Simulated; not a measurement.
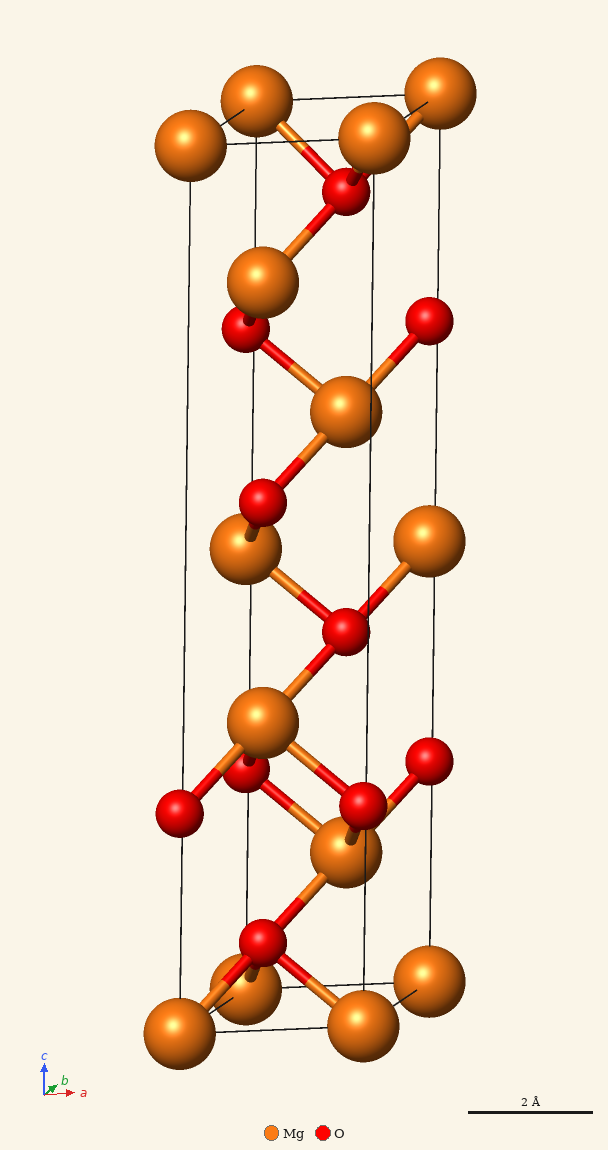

Ball-and-stick drawing of the structure, looking slightly off an axis. The lines enclose the unit cell; boundary atoms appear with their images.

Work out the formula from the picture.

MgO. The cell holds 6 Mg, 6 O, counting shared atoms by their share.

What kind of network do the bonds form?

The bonds build a three-dimensional framework.

Which higher symmetry does the arrangement come close to?

It is a distorted form of a face-centred cubic structure, space group Fm-3m (No. 225) within 0.60 Å: rock salt (NaCl type).

Origin of the cell: a measured structure from the Crystallography Open Database. The cell was then strained or its atoms displaced on purpose. The program was used for an electronic-structure calculation on it.

At this level of theory the run's own cell isn't at rest (force components up to 2.6 eV/Å), so its distances can differ from those at equilibrium, the more so the softer the solid.

Timing: the PBE single point behind this (12 atoms in its input) needed 22 s on 2 threads of Arm Neoverse V1, with a peak memory of 0.62 GiB. The host was shared with other jobs. The program was a development build.
